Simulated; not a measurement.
**Geometry relaxation of W (part 2 of 3)**

W (slab, 20 atoms in the cell); DFT PBE+D3(BJ), scalar-relativistic, plane waves, PAW, no spin polarisation; cutoff 420 eV, 3×3×1 k-mesh, Gaussian smearing of 0.1 eV. The structure derives from an entry of the Crystallography Open Database. The input holds or restrains some coordinates. It belongs to a series of runs on one base structure; here: clean slab, lower planes held.

Geometry of the input (Å; fractional positions):
```
6.3187  0.0000  0.0000
0.0000  6.3187  0.0000
0.0000  0.0000  22.3187
W  0.2500  0.7500  0.3584
W  0.2500  0.2500  0.3584
W  0.7500  0.7500  0.3584
W  0.7500  0.2500  0.3584
W  0.5000  0.5000  0.4292
W  0.5000  0.0000  0.4292
W  0.0000  0.5000  0.4292
W  0.0000  0.0000  0.4292
W  0.7500  0.2500  0.5000
W  0.7500  0.7500  0.5000
W  0.2500  0.2500  0.5000
W  0.2500  0.7500  0.5000
W  0.0000  0.0000  0.5708
W  0.0000  0.5000  0.5708
W  0.5000  0.0000  0.5708
W  0.5000  0.5000  0.5708
W  0.2500  0.7500  0.6416
W  0.2500  0.2500  0.6416
W  0.7500  0.7500  0.6416
W  0.7500  0.2500  0.6416
```

Output, continued
```
SCF iter   1: F=—  HF=-207684.988655 eV  |F-HF|=—  |Δ(HF+E_count)|=         —  Δρ=3.75e-6  dr2=2.83e-7  ethr=1.02e-10  p=0.034 e·Å  D=6.99e-3 V/Å  ΔV_dip=-0.16 eV  dr2_dipole=1.06e-8  V_vac-E_F(+/−)=4.07/4.22 eV  ⟨swp⟩=1.0  Hψ=1188  notcnv=0
efield: sawtooth ramp at fractional position 0.9800 (handed on by an earlier solve), width 0.0400; the density the first Hamiltonian is built on has a dipole p = 0.034 e·Å; the dipole correction subtracts the counter field D = 6.99e-3 V/Å, which shifts the + side's vacuum level by -0.16 eV against the − side's; the planar-averaged density in the ramp window peaks in size at 8.4e-7 e/Å³
preconditioner: auto → LDOS  [metal: Δε(μ)=0.011 eV  Ē_g=4.260 eV  σ=0.100 eV  W_gap=0.06  n_scr=178 (ndim 8)  ℏωp=13.6 eV  f_vac=0.550  D(μ)=28.34/eV (n_scr^D=220)  β→1.0]
SCF iter   2: F=—  HF=-207684.988685 eV  |F-HF|=—  |Δ(HF+E_count)|=   3.06e-5  Δρ=2.76e-6  dr2=2.05e-7  ethr=1.01e-10  p=0.035 e·Å  D=7.02e-3 V/Å  ΔV_dip=-0.16 eV  dr2_dipole=2.08e-8  V_vac-E_F(+/−)=4.07/4.22 eV  ⟨swp⟩=2.7  Hψ=823  notcnv=0
SCF iter   3: F=-207684.988685 eV  HF=-207684.988686 eV  |F-HF|=2.44e-8  |Δ(HF+E_count)|=   8.67e-9  Δρ=9.16e-7  dr2=3.60e-8  ethr=3.57e-11  p=0.035 e·Å  D=7.02e-3 V/Å  ΔV_dip=-0.16 eV  dr2_dipole=2.23e-9  V_vac-E_F(+/−)=4.07/4.22 eV  ⟨swp⟩=11.0  Hψ=4001  notcnv=0
SCF 6 converged in 3 iterations: F = -207684.988685 eV  dr2 = 3.60e-8
relax step   6: F+E_penalty+E_count = -207684.98868548 eV  Δ(F+E_penalty+E_count) = -1.283e-7 eV  max|allowed force component| = 4.291e-3 eV/Å  Δτ_max = 0.0000 Å  (3 SCF iters, accepted)
```

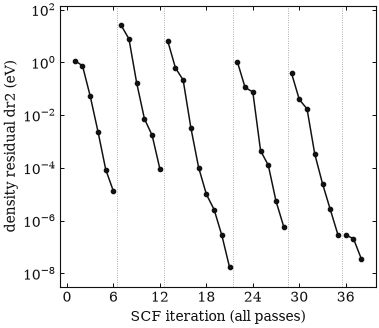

**Figure 1.** Convergence of the self-consistent field: density residual dr2 against the SCF iteration. The dotted lines part the SCF passes of the relaxation: geometry steps, rejected trials and re-solves on a re-selected basis. The 6 passes take 3 to 9 iterations each, 38 in all.

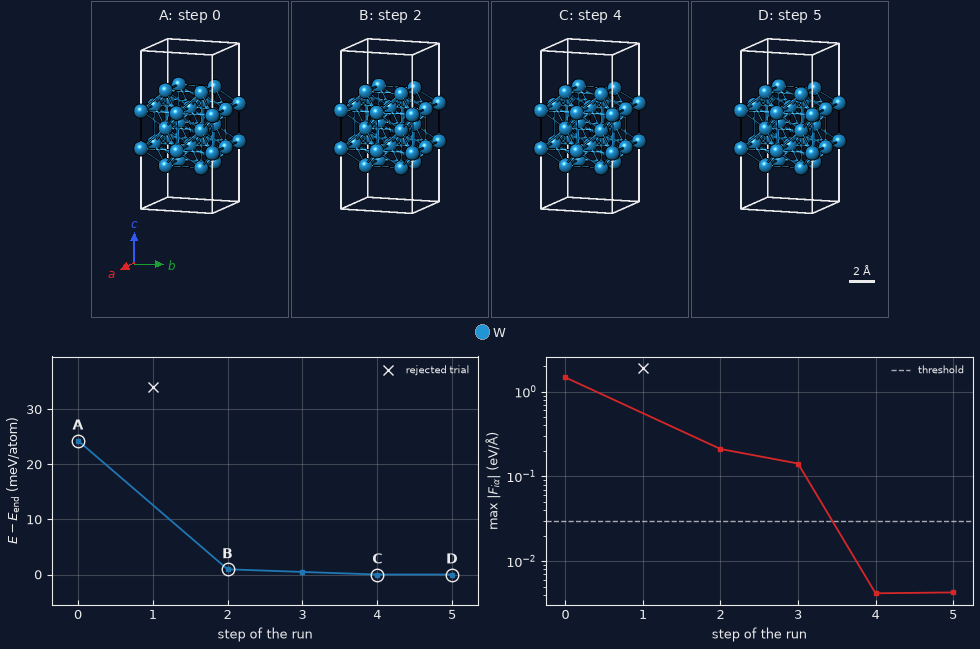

**Figure 2.** Frames of the restrained relaxation (ball-and-stick view of the cell of the calculation, with the vacuum cut short, seen slightly off an axis) above the curves, on which the letters mark them (the first geometry is step 0 here and step 1 in the log).

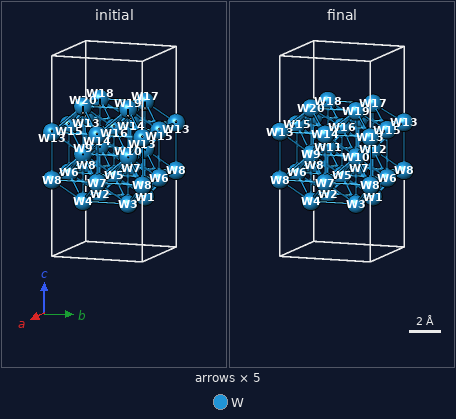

**Figure 3.** Before (left) and after (right) the restrained relaxation, at one scale (ball-and-stick view of the cell of the calculation, with the vacuum cut short, seen slightly off an axis). The white arrows give the displacements, magnified 5 times. The energy falls by 24.3 meV per atom in 5 geometry steps. The largest force component left free by the constraints goes from 1.5 to 0.0043 eV/Å. The line search rejected the trial step at point 1 (counted from 0) and went back. The largest moves, 0.13 Å, are those of W17, W18, W19 and W20. The cell doesn't change. Distances before and after: W10–W19 3.159 → 3.052 Å, W13–W17 2.736 → 2.640 Å, W5–W16 3.159 → 3.198 Å, W10–W13 2.736 → 2.774 Å. (Atoms are counted from 1 in the order of the input.)

```
WARN: The output density's exchange-correlation potential varies sharply where the density is thin. Do not read a vacuum level from v_tot or v_xc, or from such a field of the output density. On a cell that repeats whose density bears no net charge and no dipole along the vacuum's axis use v_es (v_loc + v_h of the components); under efield.dipole_correction with no amplitude use v_es + v_field, which holds any external_charges[].barrier, or the levels of the report's work_function block, which leave it out; under a non-zero efield.amplitude the vacuum is tilted and has no level; on a cell that repeats and bears such a dipole with no correction it is tilted too, and efield.dipole_correction with no amplitude gives each side of its ramp a level where efield: is served; in a cell that repeats whose density bears a net charge (total_charge, or a fill off its count) it is curved and has none; of a slab under crystal.periodic whose density bears no net charge use v_es, which has a level on each side, short of where the two are joined; of another it falls or rises all the way out and has none; of a slab beside external_charges read slab_vacuum_level instead, which it has where they leave it neutral. The grid or the basis barely resolves most such structure, and the values can differ between equally converged runs; as a rule a tighter scf.convergence.dr2_threshold does not remove it. Where the density itself ripples (under the LDA too) a higher basis.ecutwfc lessens it. The files hold the spikes' plane waves up to the density's cutoff. Files: v_tot_of_output_density and the like, and their columns of v_z.tsv (output.write_potential); v_xc_of_output_density and the like, and their columns of v_comp_z.tsv (output.write_potential_components). Measured: with its Gaussian average of σ = 0.25 Å subtracted twice, the exchange-correlation potential is over 0.1 eV at 328 of the grid points where the equally averaged density (valence and model cores) is under 1e-3 e/Å³, and 0.723 eV at the most among them, at an averaged density of 5.1e-8 e/Å³. See output.write_potential in the manual, Limitations
SCF converged after 3 iterations
Free energy (F): -207684.988685 eV
Harris-Foulkes:  -207684.988686 eV  (|F-HF|=2.44e-8)
Internal energy: -207684.846988 eV  (E = F + TS)
E sigma→0 (E₀):  -207684.917837 eV
Entropy (-TS):   -0.141698 eV (-7.085 meV/atom)
Fermi energy:    5.453243 eV
Dipole field:    D = 0.006987 V/Å  (p = 0.034407 e·Å, saw-weighted, corrected)
Work function:   Φ+ = 4.0681 eV   Φ− = 4.2240 eV
Levels:          The Fermi level and band energies are counted from a zero that moves with the ramp; work functions are not
--- Per-component energies (eV) ---
  E_band       = -6358.139421
  E_kinetic    = 8963.774170
  E_local      = -293875.117549  (includes V_loc(G=0)·N_el)
  E_nonlocal   = 32.484560
  E_hartree    = 142881.453477
  E_xc         = -5312.315087
  E_vxc        = -4740.891984  (∫ρ·V_xc dr)
  E_paw        = -171252.315406  (= ΣΔE_a)
  E_vpaw       = -2501.326743  (= ΣTr[D̂ρ^β])
  E_aug_tail   = -0.001150  (compensation charges beyond the density's cutoff)
  E_efield     = 0.000120  (sawtooth field / dipole correction)
  E_vefield    = 0.047895  (∫n·V_field dr)
  E_ewald      = 110886.631804
  E_disp       = -9.441928  (pairwise vdW)
  E_smearing   = -0.141698  (= −TS)
  E_closure    = 0.000000  (closes the sum)
  Σ components = -207684.988685   (vs F -207684.988685, Δ=0.00e0)
--- Forces (eV/Å), atoms counted from 1 ---
  atom   1  W      0.00000000    -0.00000000     1.29664669
  atom   2  W      0.00000000     0.00000000     1.29664669
  atom   3  W      0.00000000     0.00000000     1.29664669
  atom   4  W      0.00000000     0.00000000     1.29664669
  atom   5  W      0.00000000    -0.00000000    -1.30219222
  atom   6  W      0.00000000     0.00000000    -1.30219222
  atom   7  W      0.00000000    -0.00000000    -1.30219222
  atom   8  W      0.00000000    -0.00000000    -1.30219222
  atom   9  W      0.00000000     0.00000000     0.00429053
  atom  10  W      0.00000000     0.00000000     0.00429053
  atom  11  W      0.00000000    -0.00000000     0.00429053
  atom  12  W      0.00000000     0.00000000     0.00429053
  atom  13  W      0.00000000     0.00000000     0.00265962
  atom  14  W     -0.00000000     0.00000000     0.00265962
  atom  15  W      0.00000000    -0.00000000     0.00265962
  atom  16  W      0.00000000    -0.00000000     0.00265962
  atom  17  W      0.00000000    -0.00000000    -0.00131509
  atom  18  W      0.00000000     0.00000000    -0.00131509
  atom  19  W      0.00000000     0.00000000    -0.00131509
  atom  20  W      0.00000000    -0.00000000    -0.00131509
  max |Σ_I F_I| component: 3.58e-4 eV/Å
--- Band table (eV) ---
  k-point 0: bands = ["-68.6048", "-68.5641", "-68.5641", "-68.5548", "-68.5357", "-68.5151", "-68.5151", "-68.5063", "-68.3988", "-68.3476", "-68.3476", "-68.3381", "-68.3225", "-68.3104", "-68.3104", "-68.3012", "-68.2966", "-68.2966", "-68.2869", "-68.2160", "-33.4351", "-33.4351", "-33.3972", "-33.3972", "-33.3354", "-33.3354", "-33.1655", "-33.1655", "-33.1249", "-33.1249", "-33.0908", "-33.0231", "-33.0231", "-33.0062", "-33.0037", "-33.0037", "-32.9368", "-32.9069", "-32.8302", "-32.8302",
      "-32.8183", "-32.8103", "-32.8103", "-32.8024", "-32.8024", "-32.7581", "-32.7581", "-32.7088", "-32.7088", "-32.6685", "-32.6096", "-32.6057", "-32.6057", "-32.5600", "-32.5600", "-32.5349", "-32.5349", "-32.5043", "-32.5043", "-32.4989", "-32.4870", "-32.4055", "-32.4055", "-32.3972", "-32.3972", "-32.3486", "-32.3486", "-32.2684", "-32.2684", "-32.2524", "-32.2524", "-32.2291", "-32.2261", "-32.2261", "-32.1184", "-32.1184", "-32.0834", "-32.0834", "-32.0831", "-32.0831",
      "-3.4177", "-1.5679", "-0.4790", "-0.4790", "-0.3573", "-0.3573", "-0.1688", "-0.0221", "0.0774", "0.1515", "0.2581", "0.2581", "0.6757", "1.0638", "1.1262", "1.1262", "1.1717", "1.1717", "1.3572", "1.4430", "1.9613", "1.9613", "2.0757", "2.3011", "2.3011", "2.4534", "2.4534", "2.5017", "2.5017", "2.7864", "2.7864", "2.9638", "3.0170", "3.0498", "3.0498", "3.1861", "3.1861", "3.5681", "3.5681", "3.9987",
      "3.9987", "4.0154", "4.0154", "4.3146", "4.3146", "4.3175", "4.3175", "4.4647", "4.4647", "4.5396", "4.7653", "4.7653", "5.0553", "5.1871", "5.1871", "5.1888", "5.4029", "5.4565", "5.4565", "5.4633", "5.5065", "5.5065", "5.6530", "5.6530", "6.4396", "6.4396", "6.7400", "6.7400", "6.9829", "6.9829", "7.0115", "7.0115", "7.1153", "7.1153", "7.1543", "7.1543", "7.1626", "7.1855", "7.1855", "7.2163",
      "7.2249", "7.3725", "7.6791", "7.6791", "7.8093", "7.8093", "8.0213", "8.1226"]
  k-point 1: bands = ["-68.5948", "-68.5744", "-68.5618", "-68.5571", "-68.5313", "-68.5212", "-68.5129", "-68.5085", "-68.3859", "-68.3510", "-68.3452", "-68.3405", "-68.3401", "-68.3278", "-68.3081", "-68.3035", "-68.2942", "-68.2893", "-68.2581", "-68.2270", "-33.3768", "-33.3630", "-33.3265", "-33.3163", "-33.2852", "-33.2804", "-33.2340", "-33.2043", "-33.1849", "-33.1644", "-33.0839", "-33.0801", "-33.0141", "-32.9928", "-32.9883", "-32.9843", "-32.9761", "-32.9673", "-32.8938", "-32.8549",
      "-32.8239", "-32.8114", "-32.8099", "-32.8088", "-32.8030", "-32.7595", "-32.7495", "-32.7447", "-32.7240", "-32.7109", "-32.6632", "-32.6493", "-32.6463", "-32.5985", "-32.5760", "-32.5593", "-32.5554", "-32.5371", "-32.4268", "-32.4078", "-32.4036", "-32.3861", "-32.3785", "-32.3292", "-32.3215", "-32.3192", "-32.3149", "-32.3122", "-32.3043", "-32.2675", "-32.2642", "-32.2147", "-32.1925", "-32.1734", "-32.1391", "-32.1337", "-32.1306", "-32.1223", "-32.0941", "-32.0934",
      "-2.8064", "-1.3099", "-1.1463", "-0.5394", "0.0935", "0.1505", "0.1544", "0.2540", "0.2892", "0.3712", "0.5488", "0.6199", "0.8511", "0.9462", "1.0783", "1.1427", "1.1572", "1.4508", "1.4578", "1.4991", "1.7582", "1.9176", "1.9381", "2.2435", "2.2528", "2.2690", "2.4006", "2.4534", "2.5472", "2.6286", "2.8560", "2.9835", "2.9844", "3.0042", "3.1266", "3.2232", "3.2440", "3.3863", "3.5599", "3.6601",
      "3.7020", "3.8382", "3.8634", "3.8648", "3.9255", "4.0374", "4.1333", "4.3448", "4.3723", "4.3894", "4.6174", "4.6303", "4.6563", "4.7360", "4.8648", "4.8921", "5.3698", "5.4165", "5.5005", "5.5759", "5.5902", "5.7606", "5.8075", "5.8498", "5.9093", "5.9765", "6.2174", "6.2717", "6.4412", "6.5173", "6.5709", "6.6891", "6.7042", "6.7382", "6.7521", "6.7655", "6.8996", "7.0427", "7.0468", "7.2519",
      "7.2566", "7.2797", "7.3505", "7.4578", "7.6001", "7.6373", "7.6802", "7.8627"]
  k-point 2: bands = ["-68.5866", "-68.5701", "-68.5701", "-68.5614", "-68.5272", "-68.5181", "-68.5181", "-68.5118", "-68.3742", "-68.3431", "-68.3431", "-68.3403", "-68.3400", "-68.3400", "-68.3315", "-68.3225", "-68.2744", "-68.2621", "-68.2621", "-68.2361", "-33.3104", "-33.3104", "-33.3055", "-33.2512", "-33.2512", "-33.2304", "-33.1981", "-33.1923", "-33.1333", "-33.1217", "-33.1217", "-33.1184", "-33.0515", "-33.0458", "-32.9996", "-32.9996", "-32.9754", "-32.9754", "-32.9681", "-32.8895",
      "-32.8846", "-32.8782", "-32.8298", "-32.8298", "-32.8076", "-32.7598", "-32.7590", "-32.7590", "-32.7422", "-32.6866", "-32.6866", "-32.6673", "-32.6575", "-32.6505", "-32.6106", "-32.6106", "-32.4485", "-32.4485", "-32.4382", "-32.4076", "-32.3795", "-32.3795", "-32.3632", "-32.3437", "-32.3305", "-32.3282", "-32.2927", "-32.2927", "-32.2880", "-32.2768", "-32.2768", "-32.2529", "-32.1518", "-32.1498", "-32.1498", "-32.1376", "-32.1188", "-32.1188", "-32.1100", "-32.0925",
      "-2.2350", "-0.8708", "-0.8708", "-0.6457", "-0.1986", "0.1002", "0.1002", "0.7914", "0.8385", "0.8385", "0.8634", "0.8864", "1.1656", "1.3571", "1.4965", "1.4965", "1.5438", "1.5438", "1.6400", "1.6527", "1.7501", "1.7501", "1.8243", "1.8437", "2.2534", "2.3279", "2.3279", "2.5053", "2.6263", "2.6263", "2.7168", "2.7321", "2.8570", "2.9372", "2.9601", "2.9601", "3.0174", "3.0948", "3.0948", "3.1534",
      "3.1772", "3.3158", "3.4595", "3.5216", "3.5216", "3.5816", "3.6241", "3.6241", "3.8357", "4.1534", "4.1534", "4.5074", "4.8881", "4.8881", "4.9910", "5.0310", "5.0310", "5.1399", "5.2641", "5.2641", "5.3381", "5.3459", "5.4450", "5.6078", "5.6268", "5.6991", "5.7259", "5.7259", "6.3381", "6.4252", "6.5418", "6.5418", "6.7155", "6.8615", "6.8615", "7.0065", "7.0332", "7.0376", "7.0376", "7.1850",
      "7.3471", "7.3471", "7.5541", "7.5654", "7.7708", "7.7708", "8.0323", "8.0328"]
--- Relaxed structure (6 steps of the walk, 5 accepted, 0 SCFs on fresh bases) ---
  F+E_penalty+E_count = -207684.98868548 eV   max|allowed force component| = 4.291e-3 eV/Å
  atoms:
    - { symbol: W, position: [0.25, 0.7500000000000001, 0.3584430142] }
    - { symbol: W, position: [0.25, 0.25, 0.3584430142] }
    - { symbol: W, position: [0.7500000000000001, 0.7500000000000001, 0.3584430142] }
    - { symbol: W, position: [0.7500000000000001, 0.25, 0.3584430142] }
    - { symbol: W, position: [0.5, 0.5, 0.4292215071] }
    - { symbol: W, position: [0.5, 0.0, 0.4292215071] }
    - { symbol: W, position: [0.0, 0.5, 0.4292215071] }
    - { symbol: W, position: [0.0, 0.0, 0.4292215071] }
    - { symbol: W, position: [0.7500000000000001, 0.25, 0.4988136937646529] }
    - { symbol: W, position: [0.7500000000000001, 0.7500000000000001, 0.4988136937646529] }
    - { symbol: W, position: [0.25, 0.25, 0.4988136937646529] }
    - { symbol: W, position: [0.25, 0.7500000000000001, 0.4988136937646529] }
    - { symbol: W, position: [-1.752577218389844e-33, 1.523980189904212e-34, 0.5725173852847166] }
    - { symbol: W, position: [-2.529807115240992e-33, 0.5, 0.5725173852847166] }
    - { symbol: W, position: [0.5, -1.523980189904212e-34, 0.5725173852847167] }
    - { symbol: W, position: [0.5, 0.5, 0.5725173852847166] }
    - { symbol: W, position: [0.25, 0.7500000000000001, 0.6355471199051215] }
    - { symbol: W, position: [0.25, 0.25, 0.6355471199051215] }
    - { symbol: W, position: [0.7500000000000001, 0.7500000000000001, 0.6355471199051215] }
    - { symbol: W, position: [0.7500000000000001, 0.25, 0.6355471199051215] }
```

A run of the PBE+D3(BJ) relaxation behind this (20 atoms in its input) took 74 s (wall time) on 4 threads of Intel Xeon Platinum 8259CL (Skylake/Cascade Lake), with a peak memory of 2.1 GiB. The command was `dft run input.yaml --threads 4 --pin off --max-ram 10240MiB --backend cpu --events-out ev --progress --plain --runs-dir out`. The host was shared, and the program was a development build.
